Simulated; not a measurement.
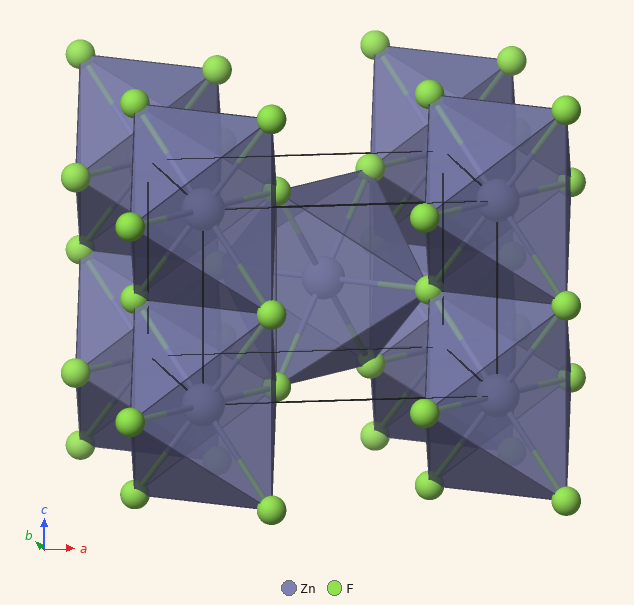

The image is a polyhedral drawing of a crystal, viewed slightly off an axis. Lines trace the edges of the conventional unit cell. Some atoms of the next cells are drawn as well.

ZnF2, space group P4_2/mnm (No. 136), a = 4.80 Å, b = 4.80 Å, c = 3.18 Å, α = 90.00°, β = 90.00°, γ = 90.00°.

Computational set-up: DFT PBE, scalar-relativistic, plane waves, PAW, E_cut = 420 eV, the zone sampled with 6×6×8 points, Gaussian smearing of 0.02 eV, no spin polarisation.

> Predict the gap.

An insulator at this level, with a gap of 3.52 eV on the k-mesh (the true edges may lie between mesh points, so the gap can be somewhat smaller).

The initial geometry was a structure as deposited in the Crystallography Open Database. The geometry was optimised with DFT PBE, scalar-relativistic, plane waves, PAW.

Time and hardware: a run of the PBE cell relaxation behind this (6 atoms in its input) needed 11 s of wall time on 4 threads of AMD EPYC 9R14 (Zen 4), with a peak memory of 0.52 GiB. The host was shared with other jobs. The program was a development build.
